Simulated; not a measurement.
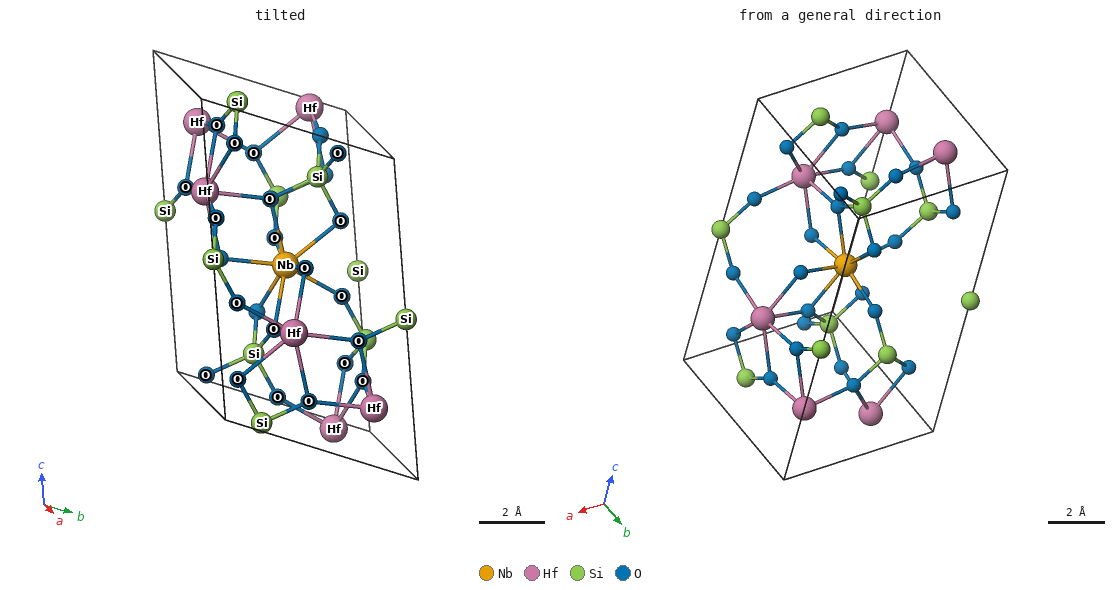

Structure drawing (ball-and-stick), viewed slightly off an axis and from a general direction. One supercell is framed, with atoms on its boundary repeated. The host is HfSiO₄, in a cell of 36 sites, and the cell is neutral.

Question: Where does the cell differ from the host, and how?

Answer: Niobium on a hafnium site (a substitutional impurity). It is bonded to eight O at about 2.1 to 2.2 Å. Some metal-metal contacts may not be counted.

Method used: DFT PBEsol, scalar-relativistic, plane waves, PAW. It ran with a cutoff energy of 420 eV, a 2×2×2 mesh of k-points, Gaussian smearing of 0.02 eV, collinear spins.

Question: Is the defect spin-polarised?

Answer: Yes, a net moment of 1.0 μB per cell in this solution.

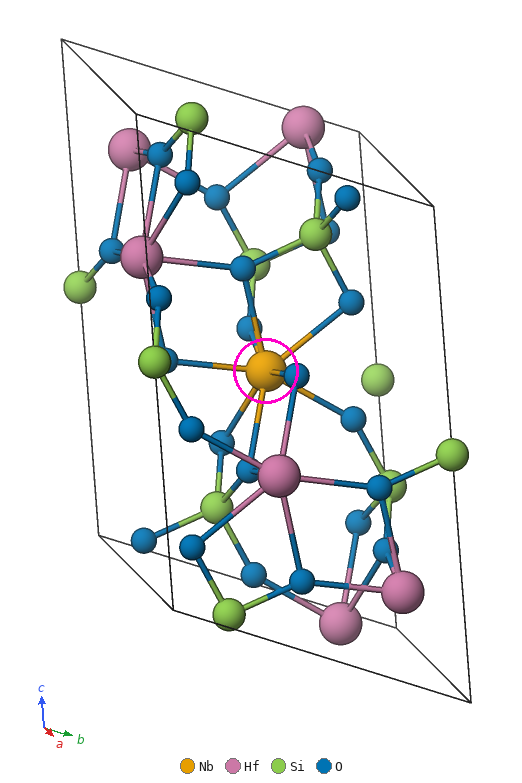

The same cell with a ring at the defect's site.

The atoms were relaxed in the host's cell with DFT PBEsol, scalar-relativistic, plane waves, PAW.

Timing: the PBEsol relaxation behind this (36 atoms in its input) needed 50 s on 8 threads of Arm Neoverse V1, with a peak memory of 2.4 GiB. The machine was shared with other jobs. The program was a development build.
